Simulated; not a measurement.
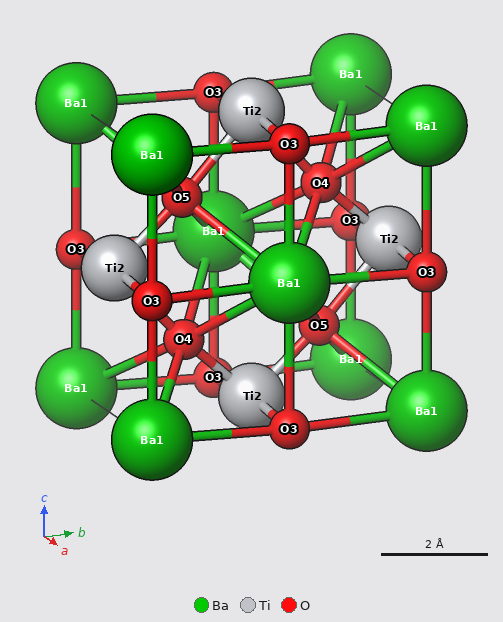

The input geometry of run A (ball-and-stick view of the cell 2 times as large as that of the calculation, set on its symmetry axes, seen slightly off an axis; atoms are numbered from 1 in the order of the input).

# What a change does: geometry relaxation on BaTiO$_{3}$

System: BaTiO$_{3}$ (5 atoms in the cell).
Method of run A: DFT PBE, scalar-relativistic, plane waves, PAW, no spin polarisation.

The structure derives from an entry of the Crystallography Open Database. Text and figures count atoms from 1; the logs count them from 0 in places.

**Input file, run A**
```yaml
crystal:
  lattice:
    - [3.9076576853, 0.0, 0.0]
    - [0.0, 2.7884685802, 2.7961807406]
    - [0.0, -2.7884685802, 2.7961807406]
  atoms:
    - { symbol: Ba, position: [0.0, 0.0052931143, 0.0052931143] }
    - { symbol: Ti, position: [0.5, 0.5171350125, 0.5171350125] }
    - { symbol: O, position: [0.0, 0.4923993204, 0.4923993204] }
    - { symbol: O, position: [0.5, 0.494037675, 0.9873548777] }
    - { symbol: O, position: [0.5, 0.9873548777, 0.494037675] }
basis:
  ecutwfc: 420
kpoints:
  mp_grid: { grid: [8, 8, 8] }
hamiltonian:
  xc: pbe
scf:
  occupations: { method: gaussian, width: 0.02 }
output:
  forces: true
  stress: true
  eigenvalues: true
relax:
  adjacent_minimum: "off"
  f_tol: 0.01
  max_steps: 30
  cell: { stress_tol: 0.1, fix: [volume] }
```

Launched with:
```bash
dft run input.yaml --threads 1 --pin off --max-ram 2560MiB --backend cpu --events-out ev --progress --plain --runs-dir out
```

Hardware: 1 thread of Intel Xeon (Granite Rapids), 192 GiB of memory available, shared host.

**Output, shortened to warnings, some set-up lines, iterations and results (run A)**
```
Basis set: ecut = 420 eV, 1209 PW (Γ), exchange–correlation on 54×54×54 points (8 copies of the dense FFT grid, shifted against one another)
Symmetry: 4 space group operations
k-points: 105 of 512 (time reversal used)
Initial density: superposition of atomic densities (neutral atoms: chi_scale 0, normalization atom), corrected by the library's trained network
[...]
SCF iter   1: F=—  HF=-10159.418498 eV  |F-HF|=—  |Δ(HF+E_count)|=         —  Δρ=1.68e-3  dr2=9.97e-4  ethr=1.77e-3  ⟨swp⟩=6.5  Hψ=13360  notcnv=0
SCF iter   2: F=—  HF=-10159.418757 eV  |F-HF|=—  |Δ(HF+E_count)|=   2.59e-4  Δρ=8.54e-4  dr2=2.92e-4  ethr=2.49e-6  ⟨swp⟩=2.0  Hψ=5698  notcnv=0  defer=25
SCF iter   3: F=—  HF=-10159.418886 eV  |F-HF|=—  |Δ(HF+E_count)|=   1.29e-4  Δρ=1.30e-4  dr2=1.86e-5  ethr=7.31e-7  ⟨swp⟩=2.9  Hψ=4027  notcnv=0  defer=25
SCF iter   4: F=—  HF=-10159.418513 eV  |F-HF|=—  |Δ(HF+E_count)|=   3.72e-4  Δρ=6.13e-5  dr2=2.68e-6  ethr=4.65e-8  ⟨swp⟩=2.0  Hψ=4619  notcnv=0  defer=26
SCF iter   5: F=—  HF=-10159.418513 eV  |F-HF|=—  |Δ(HF+E_count)|=   5.27e-8  Δρ=2.31e-5  dr2=1.92e-7  ethr=6.71e-9  ⟨swp⟩=2.4  Hψ=4380  notcnv=0  defer=26
[... 55 lines ...]
SCF iter   4: F=—  HF=-10159.427722 eV  |F-HF|=—  |Δ(HF+E_count)|=   1.24e-6  Δρ=1.17e-6  dr2=6.34e-10  ethr=5.41e-11  ⟨swp⟩=2.0  Hψ=4080  notcnv=0
SCF iter   5: F=-10159.427722 eV  HF=-10159.427722 eV  |F-HF|=6.00e-11  |Δ(HF+E_count)|=  1.82e-10  Δρ=4.63e-7  dr2=1.21e-10  ethr=1.58e-12  ⟨swp⟩=2.5  Hψ=4478  notcnv=0
SCF iter   6: F=-10159.427722 eV  HF=-10159.427722 eV  |F-HF|=0.00e0  |Δ(HF+E_count)|=    0.00e0  Δρ=1.61e-7  dr2=1.02e-11  ethr=1.00e-12  ⟨swp⟩=3.4  Hψ=8663  notcnv=0
SCF 8 converged in 6 iterations: F = -10159.427722 eV  dr2 = 1.02e-11
relax step   8: F+E_penalty+E_count = -10159.42772202 eV  Δ(F+E_penalty+E_count) = -9.669e-5 eV  max|allowed force component| = 1.585e-3 eV/Å  Δτ_max = 0.0000 Å  P = +12.405 …
basis re-selected at this cell: Δ(F+E_penalty+E_count) = -9.669e-5 eV, ΔP = +0.003 GPa vs the last step (what re-selecting the basis moved, of the pressure what is left beyond the Pulay correction that the steps carried, after the strain that the cell walked since its last selection, with what the …
SCF converged after 6 iterations
Free energy (F): -10159.427722 eV
Harris-Foulkes:  -10159.427722 eV  (|F-HF|=0.00e0)
Internal energy: -10159.427722 eV  (E = F + TS)
E sigma→0 (E₀):  -10159.427722 eV
Fermi energy:    12.037586 eV
--- Per-component energies (eV) ---
  E_band       = -109.553563
  E_kinetic    = 976.404172
  E_local      = -2035.314577  (includes V_loc(G=0)·N_el)
  E_nonlocal   = 203.987040
  E_hartree    = 801.938286
  E_xc         = -493.235634
  E_vxc        = -548.565431  (∫ρ·V_xc dr)
  E_paw        = -6745.368102  (= ΣΔE_a)
  E_vpaw       = -309.948712  (= ΣTr[D̂ρ^β])
  E_aug_tail   = 0.007414  (compensation charges beyond the density's cutoff)
  E_ewald      = -2867.846321
  E_smearing   = -0.000000  (= −TS)
  E_closure    = -0.000000  (closes the sum)
  Σ components = -10159.427722   (vs F -10159.427722, Δ=0.00e0)
--- Forces (eV/Å), atoms counted from 1 ---
  atom   1  Ba    -0.00000000     0.00000000     0.00134448
  atom   2  Ti    -0.00000000     0.00000000     0.00098772
  atom   3  O     -0.00000000     0.00000000    -0.00158646
  atom   4  O      0.00000000    -0.00084570    -0.00037557
  atom   5  O     -0.00000000     0.00084570    -0.00037557
  max |Σ_I F_I| component: 5.40e-6 eV/Å
--- Stress (GPa, compression-positive) ---
       12.430181      -0.000000       0.000000
       -0.000000      12.420155      -0.000000
        0.000000      -0.000000      12.365279
  P = ⅓ Tr σ = 12.4052 GPa (124.052 kbar)
--- Relaxed structure (7 steps of the walk, 7 accepted, 1 SCFs on fresh bases) ---
  F+E_penalty+E_count = -10159.42772202 eV   max|allowed force component| = 1.585e-3 eV/Å   (the final SCF, on the basis selected at the relaxed cell)
  cell:  # Å, volume = 60.9365 Å³
    - [3.92813528320465, 3.550805069827865e-19, -3.5508050698290456e-19]
    - [-7.007875422139335e-22, 2.783924007698086, 2.786144873007046]
    - [-5.074651547935753e-19, -2.783924007698086, 2.786144873007046]
  atoms:
    - { symbol: Ba, position: [2.509650775224774e-19, 0.0021340800492442216, 0.0021340800492442216] }
[...]
```

For run B the input was changed thus:
```diff
-  ecutwfc: 420
+  ecutwfc: "350 eV"
+  n_extra_bands: 8
```

What does this change do to the results?

The free energy of run B is 55.9 meV per atom higher, which comes mainly from the change of cutoff or grids; a solver setting shouldn't move a converged energy. The pressure goes from 12.41 to 12.58 GPa. More plane waves can only lower the energy of a fixed Hamiltonian, so the higher cutoff gives the lower value. The SCF takes 54 iterations over all geometry steps against 49.

**Output, shortened to warnings, some set-up lines, iterations and results (run B)**
```
Warning: basis.ecutwfc = 350 eV is below the records' recommended 420 eV, and the density's cutoff is lower with it unless basis.ecutrho_ratio is high enough to keep the records' density cutoff: compare with a run at a higher cutoff
Basis set: ecut = 350 eV, 907 PW (Γ), exchange–correlation on 48×50×50 points (8 copies of the dense FFT grid, shifted against one another)
Symmetry: 4 space group operations
k-points: 105 of 512 (time reversal used)
Initial density: superposition of atomic densities (neutral atoms: chi_scale 0, normalization atom), corrected by the library's trained network
[...]
SCF iter   1: F=—  HF=-10159.138467 eV  |F-HF|=—  |Δ(HF+E_count)|=         —  Δρ=5.69e-3  dr2=5.18e-3  ethr=1.77e-3  ⟨swp⟩=6.8  Hψ=15168  notcnv=0  defer=1
SCF iter   2: F=—  HF=-10159.139856 eV  |F-HF|=—  |Δ(HF+E_count)|=   1.39e-3  Δρ=2.61e-3  dr2=1.09e-3  ethr=1.30e-5  ⟨swp⟩=2.3  Hψ=5292  notcnv=0  defer=327
SCF iter   3: F=—  HF=-10159.140699 eV  |F-HF|=—  |Δ(HF+E_count)|=   8.43e-4  Δρ=4.33e-4  dr2=7.33e-5  ethr=2.74e-6  ⟨swp⟩=2.5  Hψ=4368  notcnv=0  defer=327
SCF iter   4: F=—  HF=-10159.140806 eV  |F-HF|=—  |Δ(HF+E_count)|=   1.07e-4  Δρ=7.56e-5  dr2=2.21e-6  ethr=1.83e-7  ⟨swp⟩=2.5  Hψ=4541  notcnv=0  defer=327
SCF iter   5: F=—  HF=-10159.140806 eV  |F-HF|=—  |Δ(HF+E_count)|=   1.04e-7  Δρ=1.62e-5  dr2=1.96e-7  ethr=5.52e-9  ⟨swp⟩=2.1  Hψ=4023  notcnv=0  defer=327
[... 62 lines ...]
SCF iter   4: F=—  HF=-10159.147993 eV  |F-HF|=—  |Δ(HF+E_count)|=   4.44e-8  Δρ=8.49e-7  dr2=4.86e-10  ethr=1.36e-10  ⟨swp⟩=2.6  Hψ=4903  notcnv=0
SCF iter   5: F=-10159.147993 eV  HF=-10159.147993 eV  |F-HF|=6.18e-11  |Δ(HF+E_count)|=  1.82e-12  Δρ=3.88e-7  dr2=9.95e-11  ethr=1.21e-12  ⟨swp⟩=1.5  Hψ=3254  notcnv=0
SCF iter   6: F=-10159.147993 eV  HF=-10159.147993 eV  |F-HF|=0.00e0  |Δ(HF+E_count)|=  1.09e-11  Δρ=1.17e-7  dr2=4.60e-12  ethr=1.00e-12  ⟨swp⟩=2.9  Hψ=9473  notcnv=0
SCF 9 converged in 6 iterations: F = -10159.147993 eV  dr2 = 4.60e-12
relax step   9: F+E_penalty+E_count = -10159.14799277 eV  Δ(F+E_penalty+E_count) = +2.940e-4 eV  max|allowed force component| = 7.603e-4 eV/Å  Δτ_max = 0.0000 Å  P = +12.584 …
basis re-selected at this cell: Δ(F+E_penalty+E_count) = +2.940e-4 eV, ΔP = +0.002 GPa vs the last step (what re-selecting the basis moved, of the pressure what is left beyond the Pulay correction that the steps carried, after the strain that the cell walked since its last selection, with what the …
SCF converged after 6 iterations
Free energy (F): -10159.147993 eV
Harris-Foulkes:  -10159.147993 eV  (|F-HF|=0.00e0)
Internal energy: -10159.147993 eV  (E = F + TS)
E sigma→0 (E₀):  -10159.147993 eV
Fermi energy:    12.042707 eV
--- Per-component energies (eV) ---
  E_band       = -109.776516
  E_kinetic    = 979.628944
  E_local      = -2035.944209  (includes V_loc(G=0)·N_el)
  E_nonlocal   = 201.382561
  E_hartree    = 802.145895
  E_xc         = -494.067316
  E_vxc        = -549.636109  (∫ρ·V_xc dr)
  E_paw        = -6744.729350  (= ΣΔE_a)
  E_vpaw       = -309.509898  (= ΣTr[D̂ρ^β])
  E_aug_tail   = 0.010389  (compensation charges beyond the density's cutoff)
  E_ewald      = -2867.574906
  E_smearing   = -0.000000  (= −TS)
  E_closure    = 0.000000  (closes the sum)
  Σ components = -10159.147993   (vs F -10159.147993, Δ=0.00e0)
--- Forces (eV/Å), atoms counted from 1 ---
  atom   1  Ba     0.00000000     0.00000000    -0.00016976
  atom   2  Ti    -0.00000000    -0.00000000    -0.00034590
  atom   3  O      0.00000000    -0.00000000     0.00075955
  atom   4  O     -0.00000000    -0.00011645    -0.00012385
  atom   5  O      0.00000000     0.00011645    -0.00012385
  max |Σ_I F_I| component: 3.81e-6 eV/Å
--- Stress (GPa, compression-positive) ---
       12.654952       0.000000      -0.000000
        0.000000      12.557574      -0.000000
       -0.000000      -0.000000      12.540084
  P = ⅓ Tr σ = 12.5842 GPa (125.842 kbar)
--- Relaxed structure (7 steps of the walk, 7 accepted, 2 SCFs on fresh bases) ---
  F+E_penalty+E_count = -10159.14799277 eV   max|allowed force component| = 7.603e-4 eV/Å   (the final SCF, on the basis selected at the relaxed cell)
  cell:  # Å, volume = 60.9365 Å³
    - [3.9263918491821825, 3.071943560285844e-19, -3.0719435602862655e-19]
    - [-6.062793464988448e-22, 2.7845364748612402, 2.7867689106272215]
    - [-4.390284129038382e-19, -2.7845364748612402, 2.7867689106272215]
  atoms:
    - { symbol: Ba, position: [2.315443863831766e-19, 0.002378538876297187, 0.002378538876297187] }
[...]
```

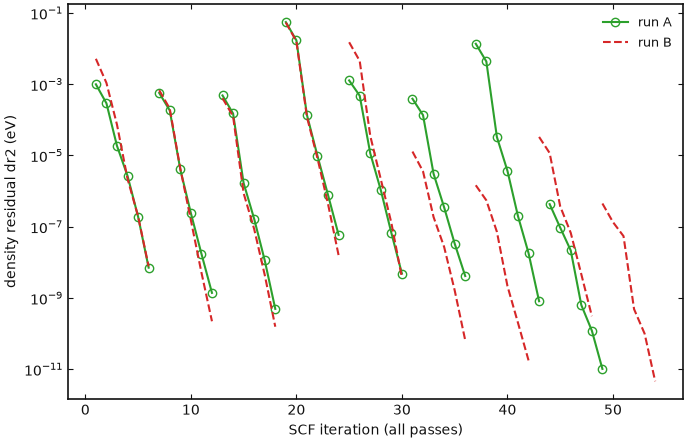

Convergence of the two runs: density residual dr2 against the SCF iteration. A break in a curve parts two SCF passes. Run A takes 49 iterations in all, and run B takes 54.

**The two runs side by side**

```csv
quantity,run A,run B
outcome,converged,converged
free energy per atom (eV),−2031.8855,−2031.8296
gap on the mesh (eV),2.00,2.01
pressure (GPa),12.41,12.58
largest force (eV/Å),0.002,0.001
SCF iterations,49,54
irreducible k-points,105,105
wall time (shared host),73 s,66 s
```

For run A: The cell is under a pressure of 12.4 GPa at this level, so it is not at its volume of zero pressure. For run B: These settings are looser than, or depart from, a standard set-up, so the numbers are not reference values for this system. Warnings: the cutoff is below the recommended one.
